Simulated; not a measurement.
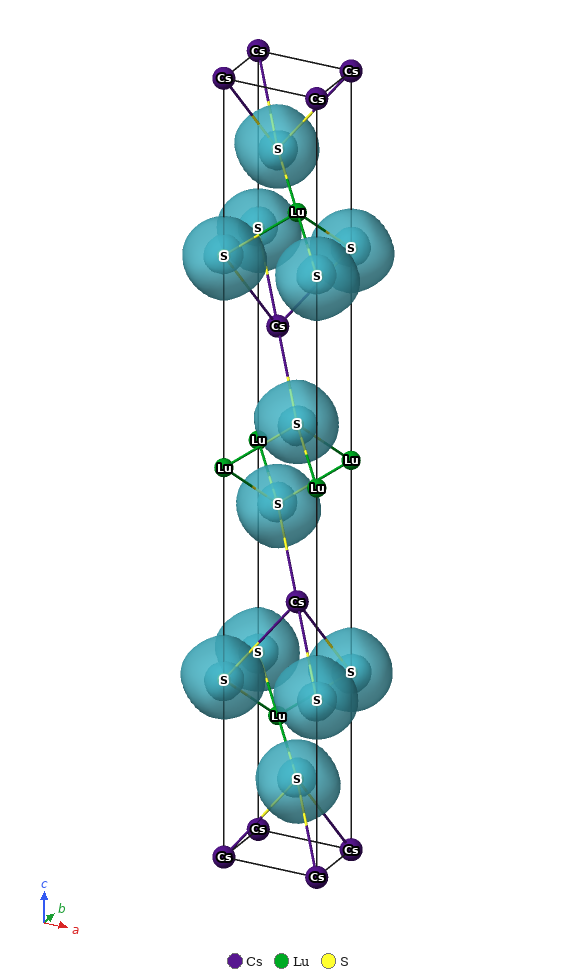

Figure. CsLuS₂. Isosurface of the electron localisation function at 0.75 (cyan), seen slightly off an axis. Only the valence region is drawn (cores and ρ < 0.01 e/Å³ removed). Sticks mark near contacts.

Space group R-3m; a cell that goes back to a database of computed crystals (as listed there, or changed since), not necessarily the ambient phase; computed pressure about 4 GPa in this cell.

The calculation used an electronic-structure code, DFT, r2SCAN, PAW with the program's default frozen-core files, scalar-relativistic; relaxation of cell and atoms.

In a PAW calculation such maps are meaningful between the atoms, not at the nuclei.

The calculation's input:

```
crystal:
  lattice:
    - [1.99904388043, 1.15414852249, 8.03617851502]
    - [-1.99904388043, 1.15414852249, 8.03617851502]
    - [0.0, -2.30829704497, 8.03617851502]
  atoms:
    - { symbol: Cs, position: [0.0, 0.0, 0.0] }
    - { symbol: Lu, position: [0.5, 0.5, 0.5] }
    - { symbol: S, position: [0.773779989079, 0.773779989079, 0.773779989079] }
    - { symbol: S, position: [0.226220010921, 0.226220010921, 0.226220010921] }
kpoints:
  mp_grid: { grid: [6, 6, 6] }
scf:
  occupations: { method: fixed }
hamiltonian:
  xc: r2scan
  pseudopotentials: { kind: paw }
relax:
  f_tol: 0.002
  max_steps: 80
  cell: { p_target: 4 }
output:
  forces: true
  stress: true
  write_density: true
  write_potential: true
  elf: true
  volumetric_format: npy
```

Run with:

```sh
dft run input.yaml --threads 1 --pin off --max-ram 3072MiB --backend cpu --events-out ev --progress --plain --runs-dir out
```

Below, planes, directions and counts refer to the conventional cell (a = 3.90 Å, b = 3.90 Å, c = 23.61 Å, α = 90.00°, β = 90.00°, γ = 120.00°).

The fields are those of the run's last geometry, not of the input's.

**Describe the localisation domains.**

The surface consists of six regions wrapped around S (the valence shell of each), counted in one cell of 12 atoms. Any copies at cell faces, edges or corners count once. Along the contacts the grid gives the following. Lu–S (2.67 Å): the ELF peaks at about 0.85 in the valence shell of S, 0.8 Å from its nucleus, and is about 0.30 at the midpoint. Cs–S (3.36 Å): the ELF is about 0.05 at the midpoint; a largely ionic contact.

**Does the calculation make it a metal, or give it a gap?**

It is gapped, with a Kohn–Sham gap of 2.2 eV at the computed k-points, an upper bound to the gap of this method.

The r2SCAN relaxation behind this (4 atoms in its input) took 3.1 min of wall time on one thread of AMD EPYC 7R43 (Zen 3), with a peak memory of 0.79 GiB. The host was shared with other jobs. The program was a development build.
